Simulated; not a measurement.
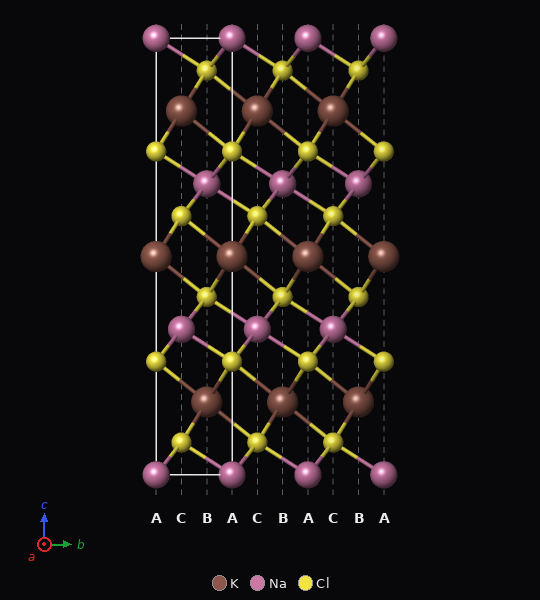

The picture looks along a close-packed row of the hexagonal mesh; c points upwards. The dashed lines mark the three columns A (0, 0), B (1/3, 2/3) and C (2/3, 1/3). The sequence starts with the first layer at or above the cell's origin.

The compound is KNaCl₂ (space group R-3m, No. 166), taken as the geometry relaxed with DFT r2SCAN, scalar-relativistic, plane waves, PAW.

Question: Read off the stacking sequence over one period.

Answer: Na(A) – Cl(C) – K(B) – Cl(A) – Na(C) – Cl(B) – K(A) – Cl(C) – Na(B) – Cl(A) – K(C) – Cl(B) (twelve layers in 20.85 Å).

Question: How are the Cl layers alone stacked?

Answer: Cl layers alone: CABCAB, the cubic close-packed type.

Question: Which positions between or in the Cl layers do the other atoms fill?

Answer: K: three octahedral sites; Na: three octahedral sites in each hexagonal cell.

Heights of the layers:

```csv
layer,atoms (column),height (Å),to next (Å)
1,Na(A),0.00,1.54
2,Cl(C),1.54,1.93
3,K(B),3.48,1.93
4,Cl(A),5.41,1.54
5,Na(C),6.95,1.54
6,Cl(B),8.49,1.93
7,K(A),10.43,1.93
8,Cl(C),12.36,1.54
9,Na(B),13.90,1.54
10,Cl(A),15.44,1.93
11,K(C),17.38,1.93
12,Cl(B),19.31,1.54
```

The r2SCAN cell relaxation behind this (4 atoms in its input) needed 36 s of wall time on one thread of Arm Neoverse V2, with a peak memory of 0.63 GiB. Command: `dft run input.yaml --threads 1 --pin off --max-ram 2560MiB --backend cpu --events-out ev --progress --plain --runs-dir out`. The host was shared, and the program was a development build.
